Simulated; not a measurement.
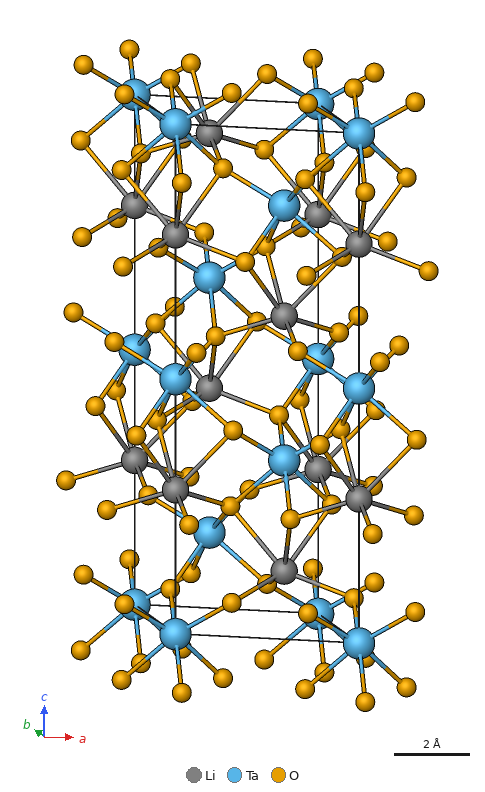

Shown here is a ball-and-stick view of the crystal, taken slightly off an axis. The wireframe shows the conventional unit cell. A few atoms beyond the faces are included.

LiTaO$_{3}$, space group R3c (No. 161), a = 5.14 Å, b = 5.14 Å, c = 13.77 Å, α = 90.00°, β = 90.00°, γ = 120.00°.

Calculation details: DFT, PBEsol, plane waves, PAW; a cutoff energy of 420 eV, k-points about 0.37 Å⁻¹ apart, no spin polarisation.

> What is the electronic character?

An insulator at this level, with a gap of 3.82 eV, direct.

> What value of the electronic dielectric constant results?

ε∞ averages 5.1.

Starting structure: a structure listed in the Materials Project. Earlier steps of the study, as a rule a relaxation of our own, may have changed the cell and positions, so they can lie some per cent off the listed ones. It went into a calculation with the program.

Time and hardware: the PBEsol phonon run behind this needed 97 s on 4 threads of Arm Neoverse V1, with a peak memory of 1 GiB. The host was shared, and the program was a development build.
